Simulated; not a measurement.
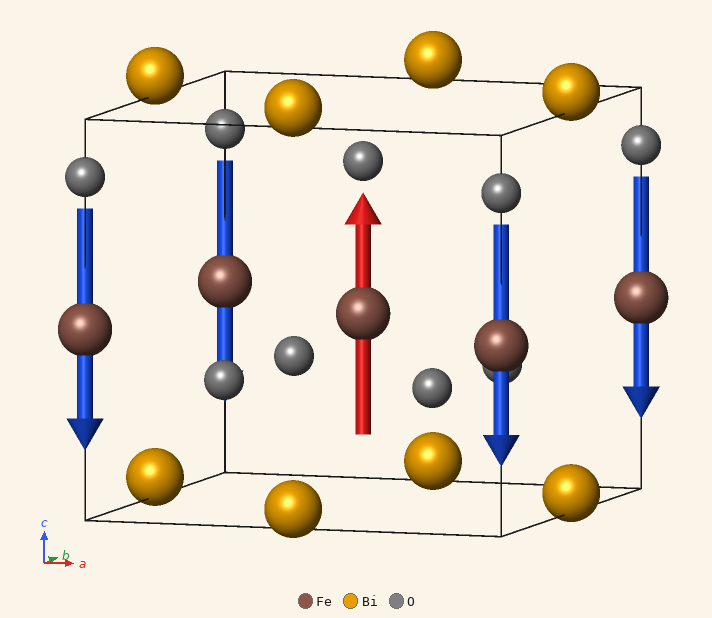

A spheres-only picture of a crystal structure, seen slightly off an axis. Lines trace the edges of the simulation cell. Arrows are the site magnetic moments above 0.25 μB (those induced on non-metal atoms are left out); longer means larger, and red and blue are up and down (without spin-orbit coupling the axis itself is arbitrary).

This is the state reached for FeBiO3. Computed with DFT PBE+D3(BJ), scalar-relativistic, plane waves, PAW. Settings: an energy cutoff of 420 eV, a 6×6×6 sampling of the Brillouin zone, Gaussian smearing of 0.02 eV, collinear spins.

**Characterise the magnetic order.**

Antiferromagnetic (within this cell). Site moments: 1 Fe +3.4 μB and 1 Fe −3.4 μB. The net spin moment of the whole cell is 0.0 μB.

Starting structure: a structure listed in the Materials Project. Earlier steps of the study may have refined or changed the cell and positions. The program was used for an electronic-structure calculation on it.

Run time: the PBE+D3(BJ) single point behind this (10 atoms in its input) took 71 s (wall time) on 2 threads of Arm Neoverse V2, with a peak memory of 0.76 GiB. The host was shared, and the program was a development build.
